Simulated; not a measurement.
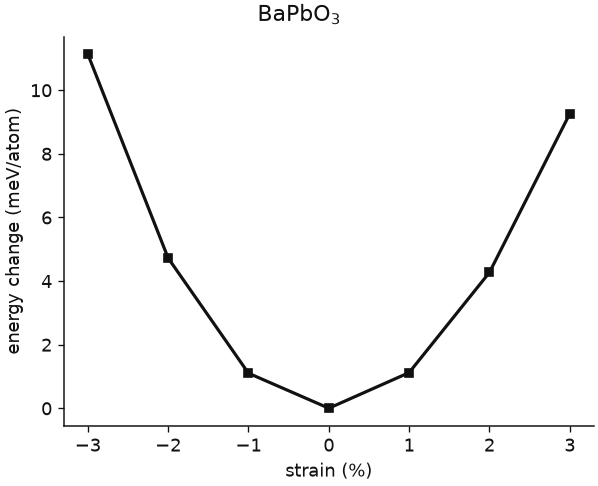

The figure shows the energy change against strain for BaPbO₃, space group Pm-3m (No. 221).

Starting cell:
```yaml
crystal:
  lattice:
    - [4.28206, 0.00000, 0.00000]
    - [0.00000, 4.28206, 0.00000]
    - [0.00000, 0.00000, 4.28206]
  atoms:
    - { symbol: Ba, position: [0.50000, 0.50000, 0.50000] }
    - { symbol: Pb, position: [0.00000, 0.00000, 0.00000] }
    - { symbol: O, position: [0.00000, 0.50000, 0.00000] }
    - { symbol: O, position: [0.00000, 0.00000, 0.50000] }
    - { symbol: O, position: [0.50000, 0.00000, 0.00000] }
```

How it was computed, with an electronic-structure code: energy, stress and cell of a relaxed crystal along a series of strains, atoms and what the cell freedom names relaxed within the symmetry; stress is positive in compression; plane waves with PAW datasets, Γ-centred k mesh; energies extrapolated to zero smearing. Level: PBEsol, no spin polarisation.

- wave cutoff: 420 eV
- k mesh: 8×8×8
- occupations: Gaussian
- smearing width: 0.1 eV
- strain kind: stretch along c with a and b held
- cell freedom: cell held, only c stretched

From this curve and the settings, what does the calculation give for the c/a, stress xx and stress zz at the same points?

The c/a rises from 0.97 at strain −3 % to 1.03 at 3 %. The stress xx falls from 1.95 GPa at strain −3 % to −1.52 GPa at 3 %, and changes sign near 0 %. The stress zz falls from 8.06 GPa at strain −3 % to −5.87 GPa at 3 %, and changes sign near 0 %.

| strain (%) | c/a | stress xx (GPa) | stress zz (GPa) |
| --- | --- | --- | --- |
| −3 | 0.97 | 1.95 | 8.06 |
| −2 | 0.98 | 1.24 | 5.09 |
| −1 | 0.99 | 0.59 | 2.41 |
| 0 | 1.00 | −0.01 | −0.01 |
| 1 | 1.01 | −0.56 | −2.18 |
| 2 | 1.02 | −1.06 | −4.12 |
| 3 | 1.03 | −1.52 | −5.87 |

Run times: 7 timed runs behind this (PBEsol single point; inputs of 5 atoms) took 4 to 13 s of wall time each (median 11 s), on one thread of Arm Neoverse V1 or Arm Neoverse V2. Launch command: `dft run input.yaml --threads 1 --pin off --max-ram 2560MiB --backend cpu --events-out ev --progress --plain --runs-dir out`. The hosts were shared with other jobs. The program was a development build.
